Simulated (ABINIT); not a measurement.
**Run report: MgTe, dielectric calculation (part 1 of 2)**

The run: dielectric calculation of MgTe (Fm-3m, 2 atoms in the cell). Method and program: Kohn-Sham DFT of a periodic cell, PBE, PseudoDojo NC SR PBE v0.4.1 standard, no spin polarisation (ABINIT 10.8.3).

The structure derives from a Materials Project entry.

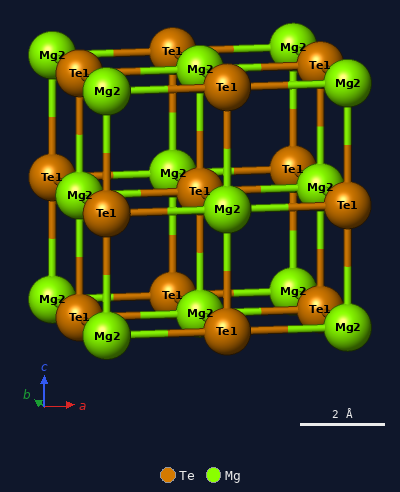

The input geometry (ball-and-stick view of the cell 4 times as large as that of the calculation, set on its symmetry axes, seen slightly off an axis; atoms are numbered from 1 in the order of the input). An atom can appear more than once, as a periodic image.

## Key numbers

| quantity | value |
| --- | --- |
| outcome | converged |
| space group (tolerance 0.01 Å) | Fm-3m (225) |
| electrons treated | 26 |
| free energy | −4471.2320 eV |
| Fermi energy | 4.231 eV |
| pressure | 0.70 GPa |
| largest force (length of the vector) | under 0.001 eV/Å |
| ε∞ (xx, yy, zz) | 9.14, 9.14, 9.14 |
| Born charges (mean of the diagonal) | Te1 (−2.76 e); Mg2 (2.76 e) |
| hardware | 4 threads of Arm Neoverse V2, 24 GiB of memory available, shared host |
| wall time | 3 min (CPU time 12 min) |
| peak memory | 0.72 GiB |

## Input
```
ndtset 3

pp_dirpath "./"
pseudos "Te.upf, Mg.upf"

acell 4.2036016329 4.2036016329 4.2036016329 Angstrom
rprim
     0.0000000000     0.7071067812     0.7071067812
     0.7071067812     0.0000000000     0.7071067812
     0.7071067812     0.7071067812     0.0000000000
ntypat 2
znucl 52 12
natom 2
typat 1 2
xred
            1/2            1/2            1/2
            0.0            0.0            0.0

ecut 40.0

ngkpt 4 4 4
nshiftk 4
shiftk
     0.5000000000     0.5000000000     0.5000000000
     0.5000000000     0.0000000000     0.0000000000
     0.0000000000     0.5000000000     0.0000000000
     0.0000000000     0.0000000000     0.5000000000

ixc 11

nband 13
occopt 1

nstep 80
diemac 6.0

prteig 0
prtebands 0
prtwf 0
prtden 0
prtpot 0

kptopt1 1
tolvrs1 1.0e-15
prtwf1 1

iscf2 -3
rfelfd2 2
rfdir2 1 1 1
getwfk2 1
kptopt2 2
nqpt2 1
qpt2 0.0 0.0 0.0
tolwfr2 1.0e-18
prtwf2 1

rfelfd3 3
rfdir3 1 1 1
getwfk3 1
getddk3 2
kptopt3 2
nqpt3 1
qpt3 0.0 0.0 0.0
tolvrs3 1.0e-10
```

## File mrgddb.in
```
merged_DDB
MgTe
2
runo_DS1_DDB
runo_DS3_DDB
```

## File anaddb.abi
```
ddb_filepath "merged_DDB"
output_file "anaddb.abo"
outdata_prefix "ana"
asr 1
chneut 1
dipdip 1
dieflag 2
enunit 0
```

Launch command:
```bash
mpirun --bind-to none -np 4 abinit run.abi > log 2>&1
mrgddb < mrgddb.in > mrgddb.log 2>&1
anaddb anaddb.abi > anaddb.log 2>&1
```

## The program's output
```
.Version 10.8.3 of ABINIT
 DATASET    1 : space group Fm -3 m (#225); Bravais cF (face-center cubic)
================================================================================
 Values of the parameters that define the memory need for DATASET  1.
     intxc =       0    ionmov =       0      iscf =       7    lmnmax =       6
     lnmax =       6     mgfft =      48  mpssoang =       3    mqgrid =    3001
     natom =       2  nloc_mem =       1    nspden =       1   nspinor =       1
    nsppol =       1      nsym =      48    n1xccc =    2501    ntypat =       2
    occopt =       1   xclevel =       2
       mpw =        4294          nfft =      110592          nkpt =          10
================================================================================
================================================================================

 DATASET    2 : space group Fm -3 m (#225); Bravais cF (face-center cubic)
================================================================================
 Values of the parameters that define the memory need for DATASET  2 (RF).
     intxc =       0      iscf =      -3    lmnmax =       6     lnmax =       6
     mgfft =      48  mpssoang =       3    mqgrid =    3001     natom =       2
  nloc_mem =       1    nspden =       1   nspinor =       1    nsppol =       1
      nsym =      48    n1xccc =    2501    ntypat =       2    occopt =       1
   xclevel =       2
      nfft =      110592          nkpt =         128
================================================================================
================================================================================

 DATASET    3 : space group Fm -3 m (#225); Bravais cF (face-center cubic)
================================================================================
 Values of the parameters that define the memory need for DATASET  3 (RF).
     intxc =       0      iscf =       7    lmnmax =       6     lnmax =       6
     mgfft =      48  mpssoang =       3    mqgrid =    3001     natom =       2
  nloc_mem =       1    nspden =       1   nspinor =       1    nsppol =       1
      nsym =      48    n1xccc =    2501    ntypat =       2    occopt =       1
   xclevel =       2
      nfft =      110592          nkpt =         128
================================================================================
================================================================================

--------------------------------------------------------------------------------
------------- Echo of variables that govern the present computation ------------
--------------------------------------------------------------------------------
 -outvars: echo values of preprocessed input variables --------
            acell      7.9436558286E+00  7.9436558286E+00  7.9436558286E+00 Bohr
              amu      1.27600000E+02  2.43050000E+01
           diemac      6.00000000E+00
             ecut      4.00000000E+01 Hartree
           getddk1          0
           getddk2          0
           getddk3          2
           getwfk1          0
           getwfk2          1
           getwfk3          1
             iscf1          7
             iscf2         -3
             iscf3          7
              ixc          11
           jdtset        1    2    3
                       outvar_i_n : Printing only first  50 k-points.
           kptopt1          1
           kptopt2          2
           kptopt3          2
         kptrlatt        4   -4    4     -4    4    4     -4   -4    4
          kptrlen      4.49361032E+01
            natom           2
            nband1         13
            nband2         13
            nband3         13
           ndtset           3
            ngfft          48      48      48
             nkpt1         10
             nkpt2        128
             nkpt3        128
             nqpt1          0
             nqpt2          1
             nqpt3          1
            nstep          80
             nsym          48
           ntypat           2
        optdriver1          0
        optdriver2          1
        optdriver3          1
           prtden           0
        prtebands           0
           prteig           0
            prtwf1          1
            prtwf2          1
            prtwf3          0
           rfelfd1          0
           rfelfd2          2
           rfelfd3          3
            rprim      0.0000000000E+00  7.0710678120E-01  7.0710678120E-01
                       7.0710678120E-01  0.0000000000E+00  7.0710678120E-01
                       7.0710678120E-01  7.0710678120E-01  0.0000000000E+00
           shiftk      5.00000000E-01  5.00000000E-01  5.00000000E-01
          spgroup         225
           tolvrs1     1.00000000E-15
           tolvrs2     0.00000000E+00
           tolvrs3     1.00000000E-10
           tolwfr1     0.00000000E+00
           tolwfr2     1.00000000E-18
           tolwfr3     0.00000000E+00
            typat      1  2
                       outvars : Printing only first  50 k-points.
           xangst      2.9723952201E+00  2.9723952201E+00  2.9723952201E+00
                       0.0000000000E+00  0.0000000000E+00  0.0000000000E+00
            xcart      5.6170129039E+00  5.6170129039E+00  5.6170129039E+00
                       0.0000000000E+00  0.0000000000E+00  0.0000000000E+00
             xred      5.0000000000E-01  5.0000000000E-01  5.0000000000E-01
                       0.0000000000E+00  0.0000000000E+00  0.0000000000E+00
            znucl       52.00000   12.00000

================================================================================

 chkinp: Checking input parameters for consistency, jdtset=   1.

 chkinp: Checking input parameters for consistency, jdtset=   2.

 chkinp: Checking input parameters for consistency, jdtset=   3.

================================================================================
== DATASET  1 ==================================================================

--- !DatasetInfo
iteration_state: {dtset: 1, }
dimensions: {natom: 2, nkpt: 10, mband: 13, nsppol: 1, nspinor: 1, nspden: 1, mpw: 4294, }
cutoff_energies: {ecut:  40.0, pawecutdg:  -1.0, }
electrons: {nelect:   2.60000000E+01, charge:   0.00000000E+00, occopt:   1.00000000E+00, tsmear:   1.00000000E-02, }
meta: {optdriver: 0, ionmov: 0, optcell: 0, iscf: 7, paral_kgb: 0, }
...

 Exchange-correlation functional for the present dataset will be:
  GGA: Perdew-Burke-Ernzerhof functional - ixc=11
  J.P.Perdew, K.Burke, M.Ernzerhof, PRL 77, 3865 (1996)

 Real(R)+Recip(G) space primitive vectors, cartesian coordinates (Bohr,Bohr^-1):
 R(1)=  0.0000000  5.6170129  5.6170129  G(1)= -0.0890153  0.0890153  0.0890153
 R(2)=  5.6170129  0.0000000  5.6170129  G(2)=  0.0890153 -0.0890153  0.0890153
 R(3)=  5.6170129  5.6170129  0.0000000  G(3)=  0.0890153  0.0890153 -0.0890153
 Unit cell volume ucvol=  3.5444288E+02 bohr^3
 Angles (23,13,12)=  6.00000000E+01  6.00000000E+01  6.00000000E+01 degrees

 getcut: wavevector=  0.0000  0.0000  0.0000  ngfft=  48  48  48
         ecut(hartree)=     40.000   => boxcut(ratio)=   2.12239

--- Pseudopotential description ------------------------------------------------
- pspini: atom type   1  psp file is ./Te.upf
  52.00000  16.00000  171031                  znucl, zion, pspdat
12 -101130 2 -1 1294                          pspcod,pspxc,lmax,lloc,mmax
     nproj     2     2     2

- pspini: atom type   2  psp file is ./Mg.upf
  12.00000  10.00000  171031                  znucl, zion, pspdat
12 -101130 1 -1 1510                          pspcod,pspxc,lmax,lloc,mmax
     nproj     2     2     0

   1.19482825E+03                                ecore*ucvol(ha*bohr**3)
--------------------------------------------------------------------------------

================================================================================

--- !BeginCycle
iteration_state: {dtset: 1, }
solver: {iscf: 7, nstep: 80, nline: 4, wfoptalg: 0, }
tolerances: {tolvrs: 1.00E-15, }
...

     iter   Etot(hartree)      deltaE(h)  residm     vres2
 ETOT  1  -163.52243067407    -1.635E+02 1.042E+00 1.173E+01
 ETOT  2  -164.31124465076    -7.888E-01 1.506E-04 5.489E+01
 ETOT  3  -164.31074718415     4.975E-04 2.167E-07 6.268E+01
 ETOT  4  -164.31464086545    -3.894E-03 4.652E-05 1.631E+00
 ETOT  5  -164.31471944418    -7.858E-05 2.300E-06 4.427E-01
 ETOT  6  -164.31474692906    -2.748E-05 2.619E-07 2.676E-04
 ETOT  7  -164.31474694885    -1.979E-08 2.024E-10 5.220E-05
 ETOT  8  -164.31474695194    -3.091E-09 3.021E-11 5.559E-08
 ETOT  9  -164.31474695196    -2.277E-11 2.404E-13 6.290E-08
 ETOT 10  -164.31474695197    -1.620E-12 4.702E-14 1.971E-10
 ETOT 11  -164.31474695197    -7.958E-13 2.015E-16 4.428E-13
 ETOT 12  -164.31474695198    -1.242E-11 2.021E-19 3.602E-15
 ETOT 13  -164.31474695197     8.072E-12 6.264E-21 1.991E-17

 At SCF step   13       vres2   =  1.99E-17 < tolvrs=  1.00E-15 =>converged.

 Cartesian components of stress tensor (hartree/bohr^3)
  sigma(1 1)= -2.38740443E-05  sigma(3 2)=  0.00000000E+00
  sigma(2 2)= -2.38740443E-05  sigma(3 1)=  0.00000000E+00
  sigma(3 3)= -2.38740443E-05  sigma(2 1)=  0.00000000E+00

--- !ResultsGS
iteration_state: {dtset: 1, }
comment   : Summary of ground state results
lattice_vectors:
- [  0.0000000,   5.6170129,   5.6170129, ]
- [  5.6170129,   0.0000000,   5.6170129, ]
- [  5.6170129,   5.6170129,   0.0000000, ]
lattice_lengths: [   7.94366,    7.94366,    7.94366, ]
lattice_angles: [ 60.000,  60.000,  60.000, ] # degrees, (23, 13, 12)
lattice_volume:   3.5444288E+02
convergence: {deltae:  8.072E-12, res2:  1.991E-17, residm:  6.264E-21, diffor: null, }
etotal    :  -1.64314747E+02
entropy   :   0.00000000E+00
fermie    :   1.55498255E-01
cartesian_stress_tensor: # hartree/bohr^3
- [ -2.38740443E-05,   0.00000000E+00,   0.00000000E+00, ]
- [  0.00000000E+00,  -2.38740443E-05,   0.00000000E+00, ]
- [  0.00000000E+00,   0.00000000E+00,  -2.38740443E-05, ]
pressure_GPa:   7.0240E-01
xred      :
- [  5.0000E-01,   5.0000E-01,   5.0000E-01, Te]
- [  0.0000E+00,   0.0000E+00,   0.0000E+00, Mg]
cartesian_forces: # hartree/bohr
- [ -0.00000000E+00,  -0.00000000E+00,  -0.00000000E+00, ]
- [ -0.00000000E+00,  -0.00000000E+00,  -0.00000000E+00, ]
force_length_stats: {min:   0.00000000E+00, max:   0.00000000E+00, mean:   0.00000000E+00, }
...

 Integrated electronic density in atomic spheres:
 ------------------------------------------------
 Atom  Sphere_radius  Integrated_density
    1        2.00000         11.98941828
    2        2.00000          8.23892691
================================================================================

 ----iterations are completed or convergence reached----

 Mean square residual over all n,k,spin=   19.277E-22; max=  62.643E-22
 reduced coordinates (array xred) for    2 atoms
       0.500000000000      0.500000000000      0.500000000000
       0.000000000000      0.000000000000      0.000000000000
 rms dE/dt=  0.0000E+00; max dE/dt=  0.0000E+00; dE/dt below (all hartree)
    1       0.000000000000      0.000000000000      0.000000000000
    2       0.000000000000      0.000000000000      0.000000000000

 cartesian coordinates (angstrom) at end:
    1      2.97239522008698     2.97239522008698     2.97239522008698
    2      0.00000000000000     0.00000000000000     0.00000000000000

 cartesian forces (hartree/bohr) at end:
    1     -0.00000000000000    -0.00000000000000    -0.00000000000000
    2     -0.00000000000000    -0.00000000000000    -0.00000000000000
 frms,max,avg= 0.0000000E+00 0.0000000E+00   0.000E+00  0.000E+00  0.000E+00 h/b

 cartesian forces (eV/Angstrom) at end:
    1     -0.00000000000000    -0.00000000000000    -0.00000000000000
    2     -0.00000000000000    -0.00000000000000    -0.00000000000000
 frms,max,avg= 0.0000000E+00 0.0000000E+00   0.000E+00  0.000E+00  0.000E+00 e/A
 length scales=  7.943655828600  7.943655828600  7.943655828600 bohr
              =  4.203601632900  4.203601632900  4.203601632900 angstroms
 Fermi (or HOMO) energy (hartree) =   0.15550   Average Vxc (hartree)=  -0.35188
 Eigenvalues (hartree) for nkpt=  10  k points:
 kpt#   1, nband= 13, wtk=  0.09375, kpt= -0.1250 -0.2500  0.0000 (reduced coord)
  -2.63969   -1.41776   -1.41775   -1.41775   -1.15626   -1.15625   -1.15589   -1.15586
  -1.15585   -0.24469    0.06869    0.13422    0.13800
 prteigrs : prtvol=0 or 1, do not print more k-points.

--- !EnergyTerms
iteration_state     : {dtset: 1, }
comment             : Components of total free energy in Hartree
kinetic             :  9.08378386686029E+01
hartree             :  4.70018905238355E+01
xc                  : -3.25906974347761E+01
Ewald energy        : -8.81663196889142E+01
psp_core            :  3.37100365121225E+00
local_psp           : -1.37314072585121E+02
non_local_psp       : -4.74543900868111E+01
total_energy        : -1.64314746951972E+02
total_energy_eV     : -4.47123204522073E+03
band_energy         : -2.53247159319001E+01
...

 Cartesian components of stress tensor (hartree/bohr^3)
  sigma(1 1)= -2.38740443E-05  sigma(3 2)=  0.00000000E+00
  sigma(2 2)= -2.38740443E-05  sigma(3 1)=  0.00000000E+00
  sigma(3 3)= -2.38740443E-05  sigma(2 1)=  0.00000000E+00

-Cartesian components of stress tensor (GPa)         [Pressure=  7.0240E-01 GPa]
- sigma(1 1)= -7.02398635E-01  sigma(3 2)=  0.00000000E+00
- sigma(2 2)= -7.02398635E-01  sigma(3 1)=  0.00000000E+00
- sigma(3 3)= -7.02398635E-01  sigma(2 1)=  0.00000000E+00

================================================================================
== DATASET  2 ==================================================================

--- !DatasetInfo
iteration_state: {dtset: 2, }
dimensions: {natom: 2, nkpt: 128, mband: 13, nsppol: 1, nspinor: 1, nspden: 1, mpw: 4294, }
cutoff_energies: {ecut:  40.0, pawecutdg:  -1.0, }
electrons: {nelect:   2.60000000E+01, charge:   0.00000000E+00, occopt:   1.00000000E+00, tsmear:   1.00000000E-02, }
meta: {optdriver: 1, rfelfd: 2, }
...

 mkfilename : getwfk/=0, take file _WFK from output of DATASET   1.
```
